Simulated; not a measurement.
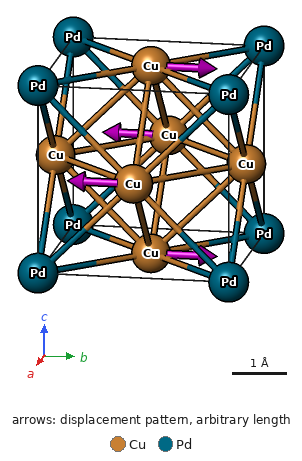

One vibrational mode of a crystal of Cu3Pd at the zone centre. Displacements are drawn as purple arrows; their common scale and sign are arbitrary. Style: ball-and-stick. Shown: the cell of the calculation, slightly off an axis.

These are results of an electronic-structure code, DFT LDA, scalar-relativistic, plane waves, PAW, not measurements.

The input:
```yaml
crystal:
  lattice:
    - [3.6127376674, 0.0, 0.0]
    - [0.0, 3.6127376674, 0.0]
    - [0.0, 0.0, 3.6127376674]
  atoms:
    - { symbol: Cu, position: [0.0, 0.5, 0.5] }
    - { symbol: Cu, position: [0.5, 0.0, 0.5] }
    - { symbol: Cu, position: [0.5, 0.5, 0.0] }
    - { symbol: Pd, position: [0.0, 0.0, 0.0] }
basis:
  ecutwfc: 420
kpoints:
  mp_grid: { grid: [12, 12, 12] }
hamiltonian:
  xc: lda
scf:
  occupations: { method: fermi_dirac, width: 0.15 }
output:
  eigenvalues: true
phonons:
  method: dfpt
  eigenvectors: true
```

Run as
```bash
dft run input.yaml --threads 1 --pin off --max-ram 3072MiB --backend cpu --events-out ev --progress --plain --runs-dir out
```

The frequencies depend somewhat on the k-mesh and the smearing.

Describe the mode and give its frequency.

Answer. This is the T₂u mode (triply degenerate; one member of the set is drawn) at 190 cm⁻¹, optical level 2 of 3, counted from below, silent by symmetry (neither infrared- nor Raman-active). The Pd atoms stay at rest; atoms of one kind move against one another, with no net shift of their sublattice.

Cost: a run of the LDA phonon calculation behind this took 5.1 min (wall time) on one thread of Arm Neoverse V2, with a peak memory of 2.1 GiB. The host was shared, so the time is rough. The program was a development build.
